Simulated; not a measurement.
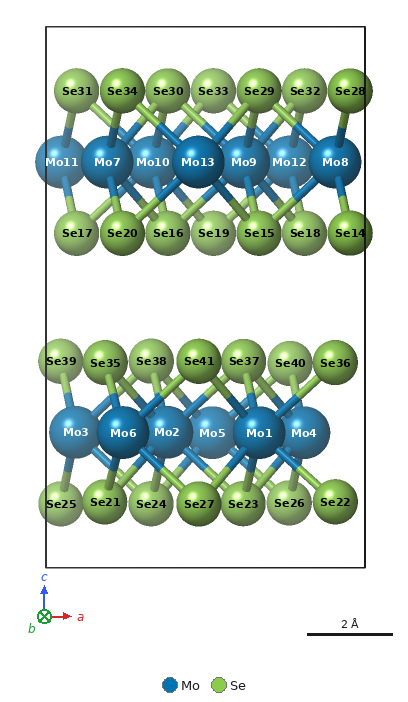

**Figure 1.** The structure as given in the input (ball-and-stick view of the cell of the calculation, along the b axis; atoms are numbered from 1 in the order of the input). An atom can appear more than once, as a periodic image.

## Run report: Mo13Se28, geometry relaxation (part 1 of 3)

- system: Mo13Se28 (defect cell, 41 atoms in the cell)
- method: DFT PBE+D3(BJ), scalar-relativistic, plane waves, PAW, no spin polarisation

The structure derives from an entry of the Crystallography Open Database. Figures and captions count atoms from 1; the log counts them from 0 in places.

**What the program printed**
```
Engine: dft, x86_64-unknown-linux-gnu
Pseudopotentials: kind: paw
Pseudopotential: Mo, paw, valence charge 14, recommended cutoff 420 eV (normal), Mo.paw
Pseudopotential: Se, paw, valence charge 16, recommended cutoff 420 eV (normal), Se.paw
Functional definition: PBE
  parameter kappa = 0.804
  parameter beta = 0.06672455060314922
  exchange = pbe_x(kappa = kappa, mu = beta*pi^2/3)
  correlation = pbe_c(beta = beta)
Crystal: 41 atoms, lattice volume = 828.672 Å³
Basis set: ecut = 420 eV, 16273 PW (Γ), exchange–correlation on 120×120×180 points (8 copies of the dense FFT grid, shifted against one another)
Bands: 378, of which v1, the nominal top of the filled ones, is band 315 counted from 1 (314 counted from 0)
Symmetry: 1 space group operations
Space group: P1 (ITA 1), of the structure as read, at distance tolerance 9.4e-5 Å
k-points: 8
Non-local potential: Mo, projectors of the file, l = 0: 3, l = 1: 2, l = 2: 2, l = 3: 1
Non-local potential: Se, projectors of the file, l = 0: 2, l = 1: 2, l = 2: 3, l = 3: 1
PAW form: soft (Blöchl's): semilocal exchange-correlation on the pseudo side does not see the compensation charge
PAW one-centre angular grid: Mo, 590 points (default); XC on 64 Gauss nodes
PAW one-centre angular grid: Se, 590 points (default); XC on 64 Gauss nodes
Initial density: superposition of atomic densities (neutral atoms: chi_scale 0, normalization atom), corrected by the library's trained network
Initial wavefunctions: pseudopotential atomic-orbital guess
Functional: x = pbe(κ = 0.804, μ = 0.2195149727645171), c = pbe(β = 0.06672455060314922)
SCF iter   1: F=—  HF=-217603.616168 eV  |F-HF|=—  |Δ(HF+E_count)|=         —  Δρ=1.06e-2  dr2=2.77e0  ethr=1.77e-3  ⟨swp⟩=6.0  Hψ=10011  notcnv=0  defer=185
preconditioner: auto → LDOS  [metal: Δε(μ)=0.007 eV  Ē_g=8.275 eV  σ=0.010 eV  W_gap=0.38  n_scr=262 (ndim 8)  ℏωp=20.2 eV  f_vac=0.032  D(μ)=50.02/eV (n_scr^D=498)  β→1.0]
SCF iter   2: F=—  HF=-217603.569109 eV  |F-HF|=—  |Δ(HF+E_count)|=   4.71e-2  Δρ=6.81e-3  dr2=9.25e-1  ethr=4.39e-4  ⟨swp⟩=2.0  Hψ=3536  notcnv=0  defer=445
SCF iter   3: F=—  HF=-217603.614215 eV  |F-HF|=—  |Δ(HF+E_count)|=   4.51e-2  Δρ=7.01e-3  dr2=1.25e0  ethr=1.47e-4  ⟨swp⟩=2.8  Hψ=3664  notcnv=0  defer=445
SCF iter   4: F=—  HF=-217603.499240 eV  |F-HF|=—  |Δ(HF+E_count)|=   1.15e-1  Δρ=3.83e-3  dr2=3.96e-1  ethr=1.47e-4  ⟨swp⟩=2.1  Hψ=4593  notcnv=0  defer=442
SCF iter   5: F=—  HF=-217603.474047 eV  |F-HF|=—  |Δ(HF+E_count)|=   2.52e-2  Δρ=2.25e-3  dr2=1.15e-1  ethr=6.28e-5  ⟨swp⟩=2.4  Hψ=3884  notcnv=0  defer=439
SCF iter   6: F=—  HF=-217603.466492 eV  |F-HF|=—  |Δ(HF+E_count)|=   7.56e-3  Δρ=8.66e-4  dr2=1.51e-2  ethr=1.82e-5  ⟨swp⟩=2.4  Hψ=3359  notcnv=0  defer=439
SCF iter   7: F=—  HF=-217603.467285 eV  |F-HF|=—  |Δ(HF+E_count)|=   7.93e-4  Δρ=4.72e-4  dr2=7.67e-3  ethr=2.40e-6  ⟨swp⟩=1.5  Hψ=3038  notcnv=0  defer=439
SCF iter   8: F=—  HF=-217603.466981 eV  |F-HF|=—  |Δ(HF+E_count)|=   3.04e-4  Δρ=3.82e-4  dr2=4.96e-3  ethr=1.22e-6  ⟨swp⟩=2.0  Hψ=3287  notcnv=0  defer=439
SCF iter   9: F=—  HF=-217603.466566 eV  |F-HF|=—  |Δ(HF+E_count)|=   4.16e-4  Δρ=2.40e-4  dr2=1.68e-3  ethr=7.88e-7  ⟨swp⟩=2.0  Hψ=3295  notcnv=0  defer=439
SCF iter  10: F=—  HF=-217603.466436 eV  |F-HF|=—  |Δ(HF+E_count)|=   1.30e-4  Δρ=1.76e-4  dr2=6.51e-4  ethr=2.66e-7  ⟨swp⟩=2.0  Hψ=3200  notcnv=0  defer=439
SCF iter  11: F=—  HF=-217603.466407 eV  |F-HF|=—  |Δ(HF+E_count)|=   2.87e-5  Δρ=1.15e-4  dr2=2.45e-4  ethr=1.03e-7  ⟨swp⟩=1.9  Hψ=3174  notcnv=0  defer=439
SCF iter  12: F=—  HF=-217603.466406 eV  |F-HF|=—  |Δ(HF+E_count)|=   8.14e-7  Δρ=7.64e-5  dr2=1.10e-4  ethr=3.88e-8  ⟨swp⟩=1.9  Hψ=3205  notcnv=0  defer=439
SCF iter  13: F=—  HF=-217603.466409 eV  |F-HF|=—  |Δ(HF+E_count)|=   2.77e-6  Δρ=5.02e-5  dr2=5.18e-5  ethr=1.75e-8  ⟨swp⟩=1.9  Hψ=3202  notcnv=0  defer=439
SCF iter  14: F=—  HF=-217603.466408 eV  |F-HF|=—  |Δ(HF+E_count)|=   1.10e-6  Δρ=3.97e-5  dr2=3.30e-5  ethr=8.22e-9  ⟨swp⟩=2.0  Hψ=3038  notcnv=0  defer=439
SCF iter  15: F=—  HF=-217603.466408 eV  |F-HF|=—  |Δ(HF+E_count)|=   5.79e-7  Δρ=3.02e-5  dr2=2.10e-5  ethr=5.24e-9  ⟨swp⟩=2.0  Hψ=3192  notcnv=0  defer=439
SCF iter  16: F=-217603.466400 eV  HF=-217603.466406 eV  |F-HF|=5.97e-6  |Δ(HF+E_count)|=   1.32e-6  Δρ=1.93e-5  dr2=7.57e-6  ethr=2.48e-9  ⟨swp⟩=14.4  Hψ=25267  notcnv=0
SCF 1 converged in 16 iterations: F = -217603.466400 eV  dr2 = 7.57e-6
  greatest PAW one-centre occupation: 1.000 electrons in one spin orbital (limit 2), on the Se atom at site 23 (counted from 0), in its partial waves of l = 2
relax step   1: F+E_penalty+E_count = -217603.46640024 eV  Δ(F+E_penalty+E_count) = +0.000e0 eV  max|allowed force component| = 1.164e-1 eV/Å  Δτ_max = 0.0000 Å  (16 SCF iters, dr2 threshold 1.56e-5 eV, accepted)
Initial density: handed on by an earlier stage of this run
Initial wavefunctions: those handed on with the density
iter 1 solved again at ethr=5.71e-6 eV; its pass at ethr=3.10e-3 eV (dr2=3.60e-2 eV) is discarded
SCF iter   1: F=—  HF=-217603.473602 eV  |F-HF|=—  |Δ(HF+E_count)|=         —  Δρ=2.38e-3  dr2=3.63e-2  ethr=5.71e-6  ⟨swp⟩=2.0  Hψ=8689  notcnv=0  defer=440
preconditioner: auto → LDOS  [insulator: Δε(μ)=0.015 eV  Ē_g=8.243 eV  σ=0.010 eV  W_gap=0.55  n_scr=262 (ndim 8)  ℏωp=20.2 eV  f_vac=0.030  D(μ)=42.26/eV (n_scr^D=390)  ε∞_Penn≈7.0  β→1.0]
SCF iter   2: F=—  HF=-217603.471946 eV  |F-HF|=—  |Δ(HF+E_count)|=   1.66e-3  Δρ=1.04e-3  dr2=1.69e-2  ethr=5.71e-6  ⟨swp⟩=3.0  Hψ=3976  notcnv=0  defer=440
SCF iter   3: F=—  HF=-217603.475216 eV  |F-HF|=—  |Δ(HF+E_count)|=   3.27e-3  Δρ=1.51e-3  dr2=6.33e-2  ethr=2.68e-6  ⟨swp⟩=3.4  Hψ=3970  notcnv=0  defer=440  recentre
SCF iter   4: F=—  HF=-217603.470119 eV  |F-HF|=—  |Δ(HF+E_count)|=   5.10e-3  Δρ=5.67e-4  dr2=7.04e-3  ethr=2.68e-6  ⟨swp⟩=3.1  Hψ=3820  notcnv=0  defer=440
SCF iter   5: F=—  HF=-217603.469757 eV  |F-HF|=—  |Δ(HF+E_count)|=   3.62e-4  Δρ=3.73e-4  dr2=2.76e-3  ethr=1.12e-6  ⟨swp⟩=2.0  Hψ=3290  notcnv=0  defer=440
SCF iter   6: F=—  HF=-217603.469746 eV  |F-HF|=—  |Δ(HF+E_count)|=   1.12e-5  Δρ=3.42e-4  dr2=2.36e-3  ethr=4.38e-7  ⟨swp⟩=2.0  Hψ=3303  notcnv=0  defer=440
SCF iter   7: F=—  HF=-217603.469629 eV  |F-HF|=—  |Δ(HF+E_count)|=   1.17e-4  Δρ=2.34e-4  dr2=1.03e-3  ethr=3.75e-7  ⟨swp⟩=2.0  Hψ=2982  notcnv=0  defer=440
SCF iter   8: F=—  HF=-217603.469555 eV  |F-HF|=—  |Δ(HF+E_count)|=   7.47e-5  Δρ=1.47e-4  dr2=3.88e-4  ethr=1.64e-7  ⟨swp⟩=2.0  Hψ=3148  notcnv=0  defer=440
SCF iter   9: F=—  HF=-217603.470029 eV  |F-HF|=—  |Δ(HF+E_count)|=   4.75e-4  Δρ=8.40e-5  dr2=1.02e-4  ethr=6.16e-8  ⟨swp⟩=1.1  Hψ=3025  notcnv=0  defer=440
SCF iter  10: F=—  HF=-217603.470028 eV  |F-HF|=—  |Δ(HF+E_count)|=   1.17e-6  Δρ=5.48e-5  dr2=4.47e-5  ethr=1.63e-8  ⟨swp⟩=2.0  Hψ=3053  notcnv=0  defer=440
SCF iter  11: F=—  HF=-217603.470028 eV  |F-HF|=—  |Δ(HF+E_count)|=   2.66e-7  Δρ=3.74e-5  dr2=2.48e-5  ethr=7.09e-9  ⟨swp⟩=2.0  Hψ=3037  notcnv=0  defer=440
SCF iter  12: F=—  HF=-217603.470028 eV  |F-HF|=—  |Δ(HF+E_count)|=   2.10e-7  Δρ=3.10e-5  dr2=1.95e-5  ethr=3.94e-9  ⟨swp⟩=2.0  Hψ=3311  notcnv=0  defer=440
SCF iter  13: F=—  HF=-217603.470027 eV  |F-HF|=—  |Δ(HF+E_count)|=   8.73e-7  Δρ=2.05e-5  dr2=8.25e-6  ethr=3.09e-9  ⟨swp⟩=2.0  Hψ=3294  notcnv=0  defer=440
SCF iter  14: F=—  HF=-217603.470027 eV  |F-HF|=—  |Δ(HF+E_count)|=   2.65e-7  Δρ=1.48e-5  dr2=4.40e-6  ethr=1.31e-9  ⟨swp⟩=2.0  Hψ=3260  notcnv=0  defer=440
SCF iter  15: F=—  HF=-217603.470027 eV  |F-HF|=—  |Δ(HF+E_count)|=   1.62e-7  Δρ=9.13e-6  dr2=1.37e-6  ethr=6.99e-10  ⟨swp⟩=2.0  Hψ=3172  notcnv=0  defer=440
SCF iter  16: F=-217603.470026 eV  HF=-217603.470027 eV  |F-HF|=6.09e-7  |Δ(HF+E_count)|=   2.12e-8  Δρ=7.19e-6  dr2=7.72e-7  ethr=1.34e-10  ⟨swp⟩=13.2  Hψ=19429  notcnv=0
SCF 2 converged in 16 iterations: F = -217603.470026 eV  dr2 = 7.72e-7
  greatest PAW one-centre occupation: 1.000 electrons in one spin orbital (limit 2), on the Se atom at site 22 (counted from 0), in its partial waves of l = 2
relax step   2: F+E_penalty+E_count = -217603.47002611 eV  Δ(F+E_penalty+E_count) = -3.626e-3 eV  max|allowed force component| = 8.558e-2 eV/Å  Δτ_max = 0.0485 Å  (16 SCF iters, dr2 threshold 8.47e-7 eV, accepted)
SCF iter   1: F=—  HF=-217603.474924 eV  |F-HF|=—  |Δ(HF+E_count)|=         —  Δρ=1.30e-3  dr2=1.10e-2  ethr=1.81e-5  ⟨swp⟩=3.0  Hψ=4895  notcnv=0  defer=440
preconditioner: auto → LDOS  [metal: Δε(μ)=0.010 eV  Ē_g=8.243 eV  σ=0.010 eV  W_gap=0.43  n_scr=262 (ndim 8)  ℏωp=20.2 eV  f_vac=0.030  D(μ)=55.29/eV (n_scr^D=578)  β→1.0]
SCF iter   2: F=—  HF=-217603.474588 eV  |F-HF|=—  |Δ(HF+E_count)|=   3.36e-4  Δρ=5.50e-4  dr2=5.24e-3  ethr=1.75e-6  ⟨swp⟩=2.1  Hψ=4750  notcnv=0  defer=439
SCF iter   3: F=—  HF=-217603.476589 eV  |F-HF|=—  |Δ(HF+E_count)|=   2.00e-3  Δρ=1.05e-3  dr2=3.09e-2  ethr=8.32e-7  ⟨swp⟩=2.4  Hψ=5129  notcnv=0  defer=439  recentre
SCF iter   4: F=—  HF=-217603.473970 eV  |F-HF|=—  |Δ(HF+E_count)|=   2.62e-3  Δρ=2.52e-4  dr2=1.49e-3  ethr=8.32e-7  ⟨swp⟩=2.2  Hψ=3825  notcnv=0  defer=439
SCF iter   5: F=—  HF=-217603.473914 eV  |F-HF|=—  |Δ(HF+E_count)|=   5.60e-5  Δρ=1.87e-4  dr2=7.63e-4  ethr=2.37e-7  ⟨swp⟩=2.0  Hψ=3108  notcnv=0  defer=439
SCF iter   6: F=—  HF=-217603.473938 eV  |F-HF|=—  |Δ(HF+E_count)|=   2.44e-5  Δρ=1.98e-4  dr2=9.23e-4  ethr=1.21e-7  ⟨swp⟩=2.0  Hψ=3338  notcnv=0  defer=439
SCF iter   7: F=—  HF=-217603.473878 eV  |F-HF|=—  |Δ(HF+E_count)|=   5.98e-5  Δρ=1.06e-4  dr2=1.92e-4  ethr=1.21e-7  ⟨swp⟩=2.0  Hψ=3322  notcnv=0  defer=439
SCF iter   8: F=—  HF=-217603.473853 eV  |F-HF|=—  |Δ(HF+E_count)|=   2.50e-5  Δρ=7.38e-5  dr2=9.03e-5  ethr=3.05e-8  ⟨swp⟩=2.0  Hψ=3204  notcnv=0  defer=439
SCF iter   9: F=—  HF=-217603.474350 eV  |F-HF|=—  |Δ(HF+E_count)|=   4.97e-4  Δρ=5.73e-5  dr2=5.74e-5  ethr=1.43e-8  ⟨swp⟩=2.0  Hψ=3180  notcnv=0  defer=439
SCF iter  10: F=—  HF=-217603.474348 eV  |F-HF|=—  |Δ(HF+E_count)|=   1.59e-6  Δρ=4.11e-5  dr2=2.83e-5  ethr=9.11e-9  ⟨swp⟩=2.0  Hψ=3158  notcnv=0  defer=439
SCF iter  11: F=—  HF=-217603.474348 eV  |F-HF|=—  |Δ(HF+E_count)|=   4.79e-7  Δρ=3.05e-5  dr2=1.67e-5  ethr=4.49e-9  ⟨swp⟩=2.0  Hψ=2901  notcnv=0  defer=439
SCF iter  12: F=—  HF=-217603.474348 eV  |F-HF|=—  |Δ(HF+E_count)|=   4.76e-7  Δρ=1.95e-5  dr2=8.12e-6  ethr=2.65e-9  ⟨swp⟩=2.0  Hψ=3042  notcnv=0  defer=439
SCF iter  13: F=—  HF=-217603.474347 eV  |F-HF|=—  |Δ(HF+E_count)|=   9.87e-8  Δρ=1.66e-5  dr2=6.24e-6  ethr=1.29e-9  ⟨swp⟩=2.0  Hψ=3327  notcnv=0  defer=439
SCF iter  14: F=—  HF=-217603.474347 eV  |F-HF|=—  |Δ(HF+E_count)|=   3.78e-7  Δρ=1.05e-5  dr2=1.82e-6  ethr=9.90e-10  ⟨swp⟩=2.0  Hψ=3242  notcnv=0  defer=439
SCF iter  15: F=—  HF=-217603.474347 eV  |F-HF|=—  |Δ(HF+E_count)|=   1.76e-8  Δρ=6.66e-6  dr2=6.69e-7  ethr=2.89e-10  ⟨swp⟩=2.0  Hψ=3106  notcnv=0  defer=439
SCF iter  16: F=—  HF=-217603.474347 eV  |F-HF|=—  |Δ(HF+E_count)|=  8.44e-10  Δρ=4.42e-6  dr2=3.41e-7  ethr=1.06e-10  ⟨swp⟩=2.0  Hψ=3135  notcnv=0  defer=439
SCF iter  17: F=—  HF=-217603.474347 eV  |F-HF|=—  |Δ(HF+E_count)|=   3.55e-9  Δρ=3.49e-6  dr2=2.16e-7  ethr=5.41e-11  ⟨swp⟩=2.0  Hψ=3201  notcnv=0  defer=439
SCF iter  18: F=—  HF=-217603.474347 eV  |F-HF|=—  |Δ(HF+E_count)|=   1.22e-9  Δρ=2.54e-6  dr2=1.44e-7  ethr=3.44e-11  ⟨swp⟩=2.0  Hψ=3052  notcnv=0  defer=439
SCF iter  19: F=—  HF=-217603.474347 eV  |F-HF|=—  |Δ(HF+E_count)|=   2.85e-9  Δρ=2.17e-6  dr2=1.04e-7  ethr=1.59e-11  ⟨swp⟩=12.0  Hψ=17519  notcnv=0
SCF iter  20: F=-217603.474347 eV  HF=-217603.474347 eV  |F-HF|=6.34e-8  |Δ(HF+E_count)|=   3.78e-9  Δρ=1.89e-6  dr2=7.24e-8  ethr=1.59e-11  ⟨swp⟩=6.0  Hψ=14176  notcnv=0
SCF 3 converged in 20 iterations: F = -217603.474347 eV  dr2 = 7.24e-8
relax step   3: F+E_penalty+E_count = -217603.47434695 eV  Δ(F+E_penalty+E_count) = -4.321e-3 eV  max|allowed force component| = 2.915e-2 eV/Å  Δτ_max = 0.0226 Å  (20 SCF iters, accepted)
SCF iter   1: F=—  HF=-217603.474347 eV  |F-HF|=—  |Δ(HF+E_count)|=         —  Δρ=5.08e-4  dr2=3.35e-3  ethr=1.50e-6  ⟨swp⟩=2.0  Hψ=4593  notcnv=0  defer=439
preconditioner: auto → LDOS  [metal: Δε(μ)=0.009 eV  Ē_g=8.241 eV  σ=0.010 eV  W_gap=0.40  n_scr=262 (ndim 8)  ℏωp=20.2 eV  f_vac=0.030  D(μ)=59.96/eV (n_scr^D=650)  β→1.0]
SCF iter   2: F=—  HF=-217603.474247 eV  |F-HF|=—  |Δ(HF+E_count)|=   1.01e-4  Δρ=2.43e-4  dr2=1.36e-3  ethr=5.32e-7  ⟨swp⟩=2.0  Hψ=3844  notcnv=0  defer=439
SCF iter   3: F=—  HF=-217603.474161 eV  |F-HF|=—  |Δ(HF+E_count)|=   8.55e-5  Δρ=2.01e-4  dr2=1.35e-3  ethr=2.16e-7  ⟨swp⟩=2.0  Hψ=3551  notcnv=0  defer=439
SCF iter   4: F=—  HF=-217603.474173 eV  |F-HF|=—  |Δ(HF+E_count)|=   1.21e-5  Δρ=2.36e-4  dr2=1.59e-3  ethr=2.14e-7  ⟨swp⟩=2.0  Hψ=3491  notcnv=0  defer=439
SCF iter   5: F=—  HF=-217603.474059 eV  |F-HF|=—  |Δ(HF+E_count)|=   1.14e-4  Δρ=1.12e-4  dr2=3.52e-4  ethr=2.14e-7  ⟨swp⟩=2.0  Hψ=3214  notcnv=0  defer=439
SCF iter   6: F=—  HF=-217603.474080 eV  |F-HF|=—  |Δ(HF+E_count)|=   2.09e-5  Δρ=1.17e-4  dr2=3.86e-4  ethr=5.59e-8  ⟨swp⟩=2.0  Hψ=3322  notcnv=0  defer=439
SCF iter   7: F=—  HF=-217603.474051 eV  |F-HF|=—  |Δ(HF+E_count)|=   2.94e-5  Δρ=4.95e-5  dr2=5.93e-5  ethr=5.59e-8  ⟨swp⟩=2.0  Hψ=3287  notcnv=0  defer=439
SCF iter   8: F=—  HF=-217603.474544 eV  |F-HF|=—  |Δ(HF+E_count)|=   4.93e-4  Δρ=3.33e-5  dr2=2.79e-5  ethr=9.42e-9  ⟨swp⟩=2.0  Hψ=3210  notcnv=0  defer=439
SCF iter   9: F=—  HF=-217603.474542 eV  |F-HF|=—  |Δ(HF+E_count)|=   1.54e-6  Δρ=1.81e-5  dr2=7.90e-6  ethr=4.43e-9  ⟨swp⟩=2.0  Hψ=3277  notcnv=0  defer=439
SCF iter  10: F=—  HF=-217603.474542 eV  |F-HF|=—  |Δ(HF+E_count)|=   2.03e-7  Δρ=1.36e-5  dr2=4.38e-6  ethr=1.25e-9  ⟨swp⟩=2.0  Hψ=2841  notcnv=0  defer=439
SCF iter  11: F=—  HF=-217603.474542 eV  |F-HF|=—  |Δ(HF+E_count)|=   1.56e-7  Δρ=1.58e-5  dr2=6.77e-6  ethr=6.95e-10  ⟨swp⟩=2.0  Hψ=3345  notcnv=0  defer=439
SCF iter  12: F=—  HF=-217603.474542 eV  |F-HF|=—  |Δ(HF+E_count)|=   5.08e-7  Δρ=8.30e-6  dr2=1.56e-6  ethr=6.95e-10  ⟨swp⟩=2.0  Hψ=3342  notcnv=0  defer=439
SCF iter  13: F=—  HF=-217603.474542 eV  |F-HF|=—  |Δ(HF+E_count)|=   9.91e-8  Δρ=5.45e-6  dr2=5.38e-7  ethr=2.47e-10  ⟨swp⟩=2.0  Hψ=3152  notcnv=0  defer=439
SCF iter  14: F=—  HF=-217603.474542 eV  |F-HF|=—  |Δ(HF+E_count)|=   8.32e-9  Δρ=4.10e-6  dr2=3.35e-7  ethr=8.54e-11  ⟨swp⟩=2.0  Hψ=3266  notcnv=0  defer=439
SCF iter  15: F=—  HF=-217603.474542 eV  |F-HF|=—  |Δ(HF+E_count)|=   1.20e-8  Δρ=3.31e-6  dr2=1.84e-7  ethr=5.31e-11  ⟨swp⟩=2.0  Hψ=3290  notcnv=0  defer=439
SCF iter  16: F=—  HF=-217603.474542 eV  |F-HF|=—  |Δ(HF+E_count)|=   2.53e-9  Δρ=2.52e-6  dr2=1.15e-7  ethr=2.92e-11  ⟨swp⟩=2.0  Hψ=3058  notcnv=0  defer=439
SCF iter  17: F=-217603.474542 eV  HF=-217603.474542 eV  |F-HF|=7.76e-8  |Δ(HF+E_count)|=  2.04e-10  Δρ=2.04e-6  dr2=8.91e-8  ethr=1.59e-11  ⟨swp⟩=10.9  Hψ=17730  notcnv=0
SCF 4 converged in 17 iterations: F = -217603.474542 eV  dr2 = 8.91e-8
relax step   4: F+E_penalty+E_count = -217603.47454151 eV  Δ(F+E_penalty+E_count) = -1.946e-4 eV  max|allowed force component| = 2.013e-2 eV/Å  Δτ_max = 0.0053 Å  (17 SCF iters, accepted)
```

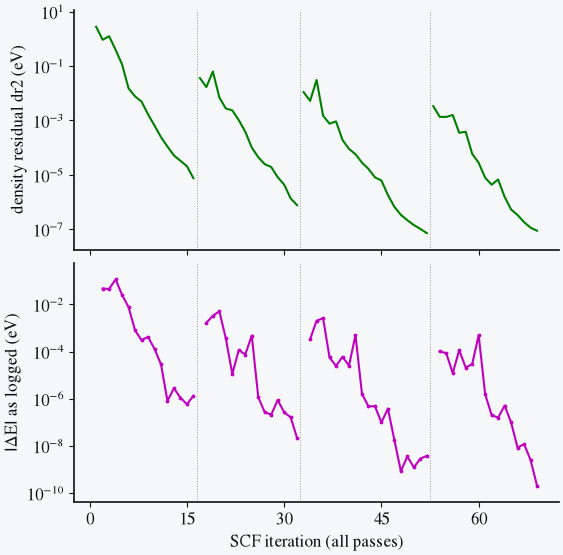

**Figure 2.** Convergence of the self-consistent field: density residual dr2 and size of the energy change against the SCF iteration. The dotted lines part the SCF passes of the relaxation: geometry steps, rejected trials and re-solves on a re-selected basis. The passes take 16, 16, 20 and 17 iterations.

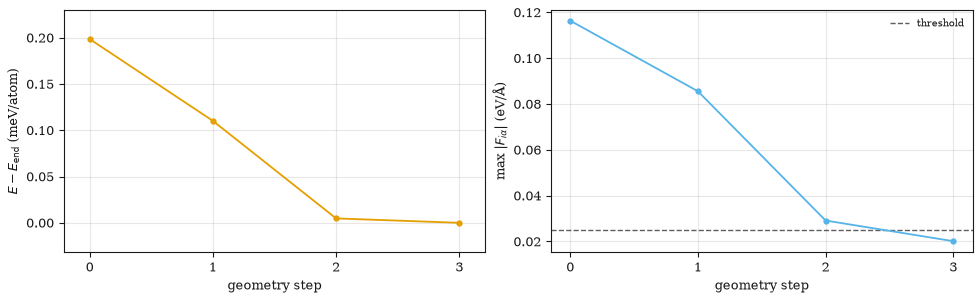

**Figure 3.** Progress of the relaxation, step by step (the first geometry is step 0 here and step 1 in the log).

Cost: a run of the PBE+D3(BJ) relaxation behind this (41 atoms in its input) took 29 min of wall time on 8 threads of Arm Neoverse V2, with a peak memory of 9.4 GiB. The command was `dft run input.yaml --threads 8 --pin off --max-ram 22528MiB --backend cpu --events-out ev --progress --plain --runs-dir out`. The host was shared, so the time is rough. The program was a development build.
